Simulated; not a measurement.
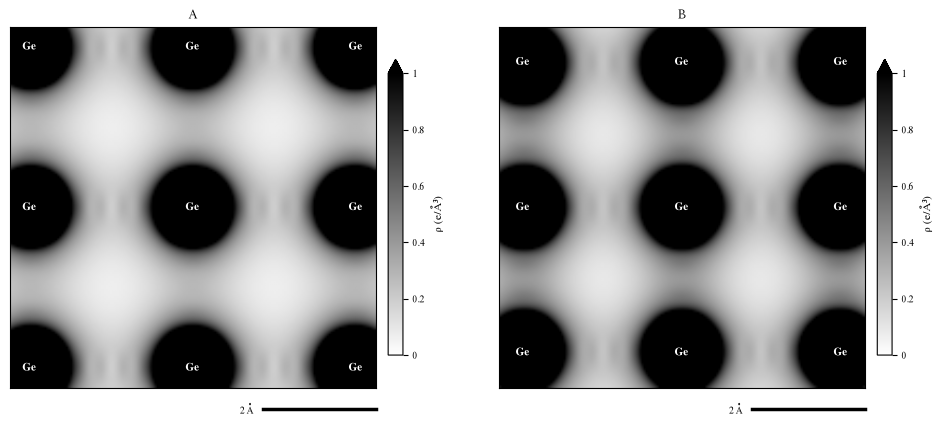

Ge. The valence charge density (pseudo) of two cells that differ in size and shape, on the (010) plane of each (indices in the axes of the calculation cell), at one length scale and on one colour scale; one has 16.8 and the other 19.6 Å³ an atom.

Space group Cmmm; a cell that goes back to a database of computed crystals (as listed there, or changed since), not necessarily the ambient phase.

The calculation used DFT r2SCAN, scalar-relativistic, plane waves, PAW.

The density is the valence pseudo-density of a PAW calculation; it isn't the true density close to the nuclei.

The larger cell:

```
Ge
1.0
     1.36222   -2.53550    0.00000
     1.36222    2.53550    0.00000
     0.00000    0.00000    2.83314
Ge
1
Direct
  0.50000 0.50000 0.00000
```

The smaller cell: a = 2.804 Å, b = 2.804 Å, c = 2.563 Å, α = 90.00°, β = 90.00°, γ = 123.51°.

**Which panel shows the smaller cell, and what does the compression change?**

Panel B is the smaller cell, by 14 % in volume. From the larger cell to the smaller, one Ge–Ge contact goes from 2.83 to 2.56 Å, and the density at its midpoint from 0.28 to 0.4 e/Å³, the ELF there from 0.65 to 0.75; the pressure goes from −2.3 to 10 GPa.

Run times: of two timed runs behind this (r2SCAN single point), the shorter took 22 s of wall time and the longer 24 s, on one thread of Intel Xeon Platinum 8488C (Sapphire Rapids). Launch command: `dft run input.yaml --threads 1 --pin off --max-ram 2560MiB --backend cpu --events-out ev --progress --plain --runs-dir out`. The hosts were shared, and the program was a development build.
